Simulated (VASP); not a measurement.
```yaml
crystal:
  lattice:
    - [4.76800, 0.00000, 0.00000]
    - [0.00000, 4.76800, 0.00000]
    - [0.00000, 0.00000, 4.76800]
  atoms:
    - { symbol: Ge, position: [0.00000, 0.00000, 0.00000] }
    - { symbol: Ge, position: [0.50000, 0.50000, 0.50000] }
    - { symbol: V, position: [0.25000, 0.00000, 0.50000] }
    - { symbol: V, position: [0.50000, 0.75000, 0.00000] }
    - { symbol: V, position: [0.75000, 0.00000, 0.50000] }
    - { symbol: V, position: [0.50000, 0.25000, 0.00000] }
    - { symbol: V, position: [0.00000, 0.50000, 0.75000] }
    - { symbol: V, position: [0.00000, 0.50000, 0.25000] }
```

Space group Pm-3n; computed pressure about −12 GPa in this cell; spin-polarised.

These are results of Kohn-Sham DFT of a periodic cell, LDA, VASP PAW LDA potentials, recommended (VASP), not measurements.

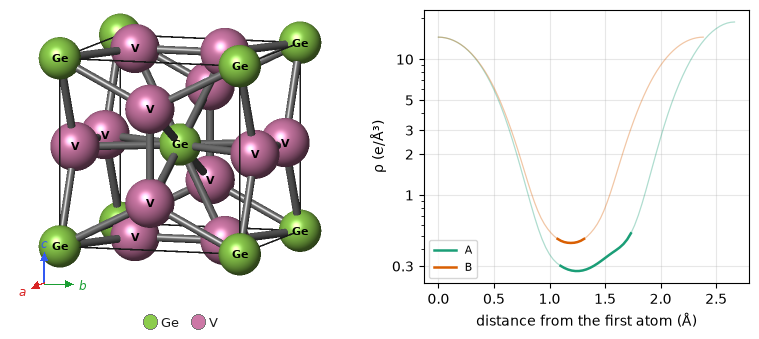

V$_{3}$Ge. Valence electron density along straight lines between neighbouring atoms. Thin, pale parts lie inside the atomic spheres. The structure is drawn too.

The density is the valence pseudo-density of a PAW calculation; it isn't the true density close to the nuclei.

**Which curve belongs to which contact (V–Ge and V–V)? The first atom named is at distance zero.**

Curve A: V–Ge (2.67 Å): ρ at the midpoint is about 0.28 e/Å³. Curve B: V–V (2.38 Å): ρ is about 0.44 e/Å³ halfway.

Cost: the LDA single point behind this (8 atoms in its input) took 2 min of wall time on one MPI rank of AMD EPYC 9R14 (Zen 4). The command was `mpirun -np 1 vasp_std > vasp.out`. The host was shared with other jobs, which can slow a run.
